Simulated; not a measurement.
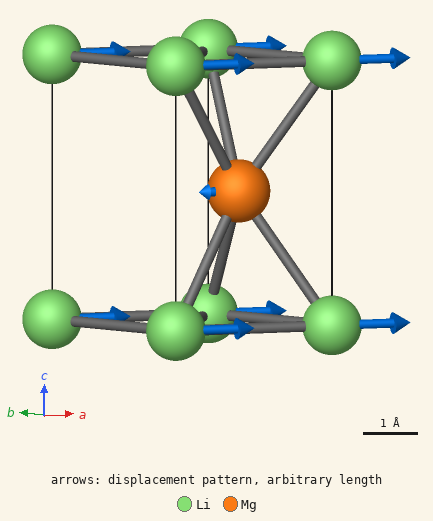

The lowest optical mode of crystalline LiMg, space group P-6m2 (No. 187), at the zone centre. The blue arrows give the relative displacements of the atoms. Style: ball-and-stick. Shown: the cell of the calculation, from a free direction.

Theory: DFT LDA, scalar-relativistic, plane waves, PAW.

Input file:
```yaml
crystal:
  lattice:
    - [3.0577267176, 0.0, 0.0]
    - [-1.5288633588, 2.6480690153, 0.0]
    - [0.0, 0.0, 4.944769669]
  atoms:
    - { symbol: Li, position: [0.0, 0.0, 0.0] }
    - { symbol: Mg, position: [0.6666666667, 0.3333333333, 0.5] }
basis:
  ecutwfc: 420
kpoints:
  mp_grid: { grid: [18, 18, 8] }
hamiltonian:
  xc: lda
scf:
  occupations: { method: fermi_dirac, width: 0.15 }
output:
  eigenvalues: true
phonons:
  method: dfpt
  eigenvectors: true
  qmesh: [3, 3, 2]
  temperatures: { t_max: 1000, t_step: 100 }
  qpath:
    path:
      - [[0.0, 0.0, 0.0], [0.5, 0.0, 0.0], [0.33333333, 0.33333333, 0.0], [0.0, 0.0, 0.0], [0.0, 0.0, 0.5], [0.5, 0.0, 0.5], [0.33333333, 0.33333333, 0.5], [0.0, 0.0, 0.5]]
      - [[0.5, 0.0, 0.5], [0.5, 0.0, 0.0]]
      - [[0.33333333, 0.33333333, 0.5], [0.33333333, 0.33333333, 0.0]]
    npoints: 8
```

Launched with:
```bash
dft run input.yaml --threads 2 --pin off --max-ram 6144MiB --backend cpu --events-out ev --progress --plain --runs-dir out
```

The frequencies depend somewhat on the k-mesh and the smearing.

Q: Is this crystal at a minimum with respect to the drawn distortion?

A: Yes: this softest mode has a real frequency, and so have all others here. That speaks for this wave vector alone: the rest of the zone isn't judged here. This is the E′ mode (doubly degenerate; one member of the set is drawn) at 4.59 THz, the lowest optical level, infrared- and Raman-active by symmetry. The Li sublattice moves against the Mg sublattice, along a; the kinetic energy is shared as Li 78 %, Mg 22 %. In this calculation the crystal has no gap, so free carriers would screen its infrared response.

The LDA phonon run behind this took 15 min of wall time on 2 threads of Intel Xeon at 2.5 GHz (Skylake/Cascade Lake), with a peak memory of 1 GiB. The host was shared, so the time is rough. The program was a development build.
